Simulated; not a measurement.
Consider Zr$_{3}$Hg.

Space group Pm-3n; the calculation finds a residual pressure of about 2 GPa at this fixed cell. Spin-orbit coupling, left out here, splits and shifts the levels of such heavy elements, by tenths of an eV up to several eV.

```xyz
8
Lattice="5.5600 0.0000 0.0000 0.0000 5.5600 0.0000 0.0000 0.0000 5.5600" Properties=species:S:1:pos:R:3 pbc="T T T"
Zr    1.3900    0.0000    2.7800
Zr    2.7800    4.1700    0.0000
Zr    4.1700    0.0000    2.7800
Zr    2.7800    1.3900    0.0000
Zr    0.0000    2.7800    4.1700
Zr    0.0000    2.7800    1.3900
Hg    0.0000    0.0000    0.0000
Hg    2.7800    2.7800    2.7800
```

Level of theory: DFT PBE, scalar-relativistic, plane waves, PAW.

### Which states lie at the band edges, or at the Fermi level if it is a metal?

The calculation finds no gap at the Fermi level. The states at the Fermi level: Zr 4d (90 %) by Löwdin projection on a minimal orbital set; in space Zr about 85 % and Hg about 15 %.

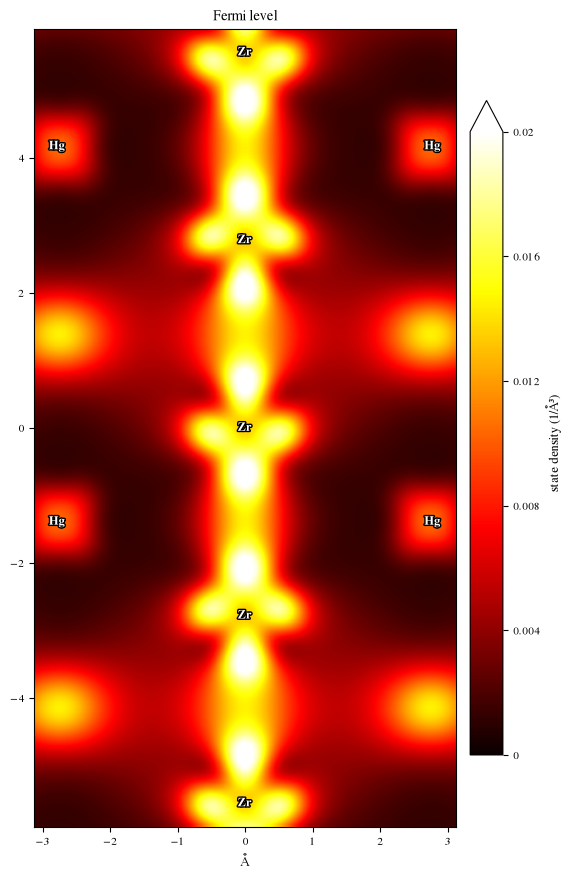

Computed densities of these states (window −0.25 to +0.25 eV about the Fermi level) on the (010) plane of the conventional cell.

In a PAW calculation such maps are meaningful between the atoms, not at the nuclei.

The run took 22 s on 2 threads of Arm Neoverse N1 (shared host), peak memory 0.56 GiB.
